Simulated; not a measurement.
**Energy of Bi along an even scaling of the cell**

System: Bi (I4/mcm, 4 atoms in the cell).
Method: Kohn-Sham DFT of a periodic cell, LDA, built-in PAW, no spin polarisation.

The 5 runs differ only in the geometry, by an even scaling of the cell at fixed fractional positions. The structure derives from a Materials Project entry.

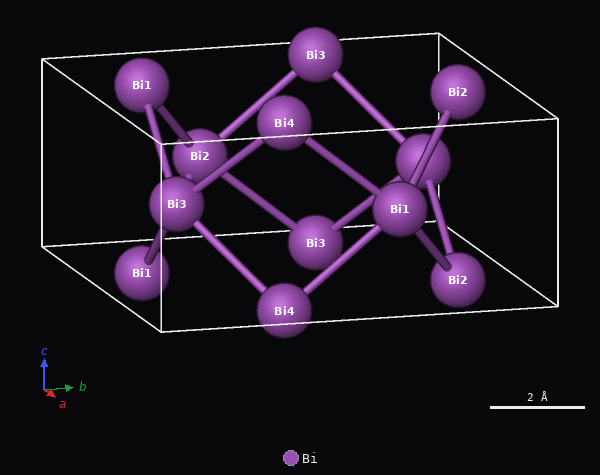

Figure 1. The structure of run 3 (ball-and-stick view of the cell 2 times as large as that of the calculation, set on its symmetry axes, seen slightly off an axis; atoms are numbered from 1 in the order of the input). An atom can appear more than once, as a periodic image.

**Input of run 3**
```yaml
crystal:
  lattice:
    - [-4.449748, 4.449748, 2.065632]
    - [4.449748, -4.449748, 2.065632]
    - [4.449748, 4.449748, -2.065632]
  atoms:
    - { symbol: Bi, position: [0.1456555, 0.3543445, 0.5] }
    - { symbol: Bi, position: [0.8543445, 0.6456555, 0.5] }
    - { symbol: Bi, position: [0.6456555, 0.1456555, 0.791311] }
    - { symbol: Bi, position: [0.3543445, 0.8543445, 0.208689] }
hamiltonian:
  xc: lda
  pseudopotentials: { kind: paw }
kpoints:
  mp_grid: { grid: [7, 7, 7] }
scf:
  occupations: { method: fermi_dirac, width: 0.05 }
output:
  forces: true
  stress: true
  eigenvalues: true
```

Command:
```bash
dft run input.yaml --threads 2 --pin off --max-ram 5632MiB --backend cpu --events-out ev --progress --plain --runs-dir out
```

Lattice vectors (Å) and fractional positions of run 3:
```
  -4.449748    4.449748    2.065632
   4.449748   -4.449748    2.065632
   4.449748    4.449748   -2.065632
Bi  0.145656  0.354345  0.500000
Bi  0.854345  0.645656  0.500000
Bi  0.645656  0.145656  0.791311
Bi  0.354345  0.854345  0.208689
```

Run 2 differs from it as follows:
```diff
-    - [-4.449748, 4.449748, 2.065632]
-    - [4.449748, -4.449748, 2.065632]
-    - [4.449748, 4.449748, -2.065632]
+    - [-4.4198830196, 4.4198830196, 2.0517682803]
+    - [4.4198830196, -4.4198830196, 2.0517682803]
+    - [4.4198830196, 4.4198830196, -2.0517682803]
```

**Results, with one run withheld**

| run | volume per atom (Å³) | free energy per atom, from the lowest run given (meV) | pressure (GPa) |
| --- | --- | --- | --- |
| 1 | 39.264 | 0.00 | −1.33 |
| 2 | 40.082 | ? | ? |
| 3 | 40.900 | 21.28 | −2.78 |
| 4 | 41.718 | 37.09 | −3.39 |
| 5 | 42.536 | 55.82 | −3.94 |

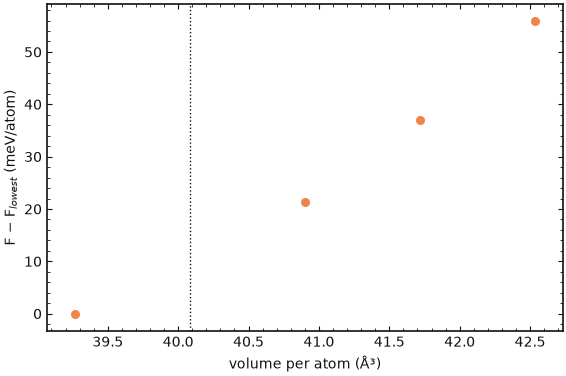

Figure 2. Free energy per atom of the runs given; the dotted line marks run 2.

Estimate the energy of run 2 from the others.

A quadratic polynomial in V^(−2/3) (the Birch–Murnaghan form), fitted to the 4 runs given, misses them by at most 0.02 meV per atom. With x = V^(−2/3) − 0.08400 Å⁻², it reads F = 24.408 − 13352 x + 1.4946e+06 x² (meV per atom). At run 2 it gives 8.81 meV per atom, and the run itself gives 8.79. The slope of the fit gives a pressure −dF/dV of −2.10 GPa there, and the run prints −2.10 GPa. The fit has no minimum inside this range.

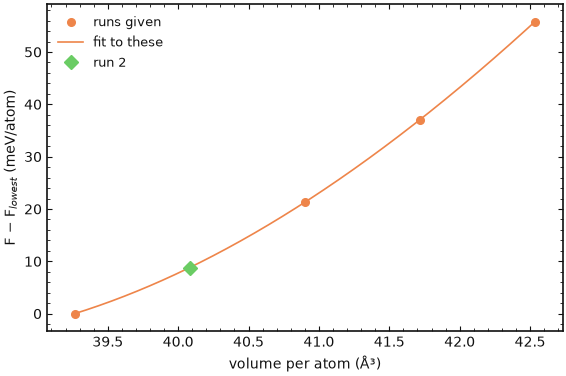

Figure 3. The fit and the withheld run.

**Output, shortened to warnings, some set-up lines, iterations and results (run 2)**
```
Basis set: ecut = 420 eV, 3107 PW (Γ)
Symmetry: 16 space group operations
k-points: 40 of 343
Initial density: superposition of atomic densities (neutral atoms: chi_scale 0, normalization atom), corrected by the library's trained network
[...]
SCF iter   1: F=—  HF=-48342.470230 eV  |F-HF|=—  |Δ(HF+E_count)|=         —  Δρ=3.30e-3  dr2=8.89e-3  ethr=1.77e-3  ⟨swp⟩=7.0  Hψ=6036  notcnv=0
SCF iter   2: F=—  HF=-48342.471271 eV  |F-HF|=—  |Δ(HF+E_count)|=   1.04e-3  Δρ=1.08e-3  dr2=1.69e-3  ethr=1.48e-5  ⟨swp⟩=2.2  Hψ=2995  notcnv=0  defer=2
SCF iter   3: F=—  HF=-48342.470531 eV  |F-HF|=—  |Δ(HF+E_count)|=   7.40e-4  Δρ=3.93e-4  dr2=1.55e-4  ethr=2.81e-6  ⟨swp⟩=2.0  Hψ=2632  notcnv=0  defer=2
SCF iter   4: F=—  HF=-48342.470495 eV  |F-HF|=—  |Δ(HF+E_count)|=   3.62e-5  Δρ=9.27e-5  dr2=1.03e-5  ethr=2.58e-7  ⟨swp⟩=2.0  Hψ=2588  notcnv=0  defer=2
SCF iter   5: F=—  HF=-48342.470366 eV  |F-HF|=—  |Δ(HF+E_count)|=   1.28e-4  Δρ=1.99e-5  dr2=9.57e-7  ethr=1.72e-8  ⟨swp⟩=2.0  Hψ=2631  notcnv=0  defer=2
SCF iter   6: F=-48342.470366 eV  HF=-48342.470366 eV  |F-HF|=5.71e-9  |Δ(HF+E_count)|=   2.87e-7  Δρ=3.62e-6  dr2=2.54e-8  ethr=1.67e-10  ⟨swp⟩=7.9  Hψ=6706  notcnv=0
SCF 1 converged in 6 iterations: F = -48342.470366 eV  dr2 = 2.54e-8
SCF converged after 6 iterations
Free energy (F): -48342.470366 eV
Harris-Foulkes:  -48342.470366 eV  (|F-HF|=5.71e-9)
Internal energy: -48342.443210 eV  (E = F + TS)
E sigma→0 (E₀):  -48342.456788 eV
Entropy (-TS):   -0.027156 eV (-6.789 meV/atom)
Fermi energy:    7.793157 eV
--- Per-component energies (eV) ---
  E_band       = -553.140794
  E_kinetic    = 1211.991574
  E_local      = -7413.696668  (includes V_loc(G=0)·N_el)
  E_nonlocal   = 2253.737638
  E_hartree    = 2564.185424
  E_xc         = -601.421560
  E_vxc        = -577.763992  (∫ρ·V_xc dr)
  E_paw        = -41410.849507  (= ΣΔE_a)
  E_vpaw       = -1155.766394  (= ΣTr[D̂ρ^β])
  E_aug_tail   = -0.002103  (compensation charges beyond the density's cutoff)
  E_ewald      = -4946.368469
  E_core_change = -0.019539  (= ΣΔE_core)
  E_smearing   = -0.027156  (= −TS)
  E_closure    = 0.000000  (closes the sum)
  Σ components = -48342.470366   (vs F -48342.470366, Δ=0.00e0)
--- Forces (eV/Å), atoms counted from 1 ---
  atom   1  Bi     0.06815410    -0.06815410     0.00000000
  atom   2  Bi    -0.06815410     0.06815410    -0.00000000
  atom   3  Bi    -0.06815410    -0.06815410    -0.00000000
  atom   4  Bi     0.06815410     0.06815410     0.00000000
  max |Σ_I F_I| component: 1.39e-17 eV/Å
--- Stress (GPa, compression-positive) ---
       -1.980338      -0.000000      -0.000000
       -0.000000      -1.980338      -0.000000
       -0.000000      -0.000000      -2.335717
  P = ⅓ Tr σ = -2.0988 GPa (-20.988 kbar)
```

Notes: Spin–orbit coupling is left out, which matters for Bi.

Time and hardware: 5 timed runs behind this (LDA single point; inputs of 4 atoms) took 5.7 to 7.5 s of wall time each (median 6 s), on 2 threads of AMD EPYC 7R43 (Zen 3). The hosts were shared, so the times are rough. The program was a development build.
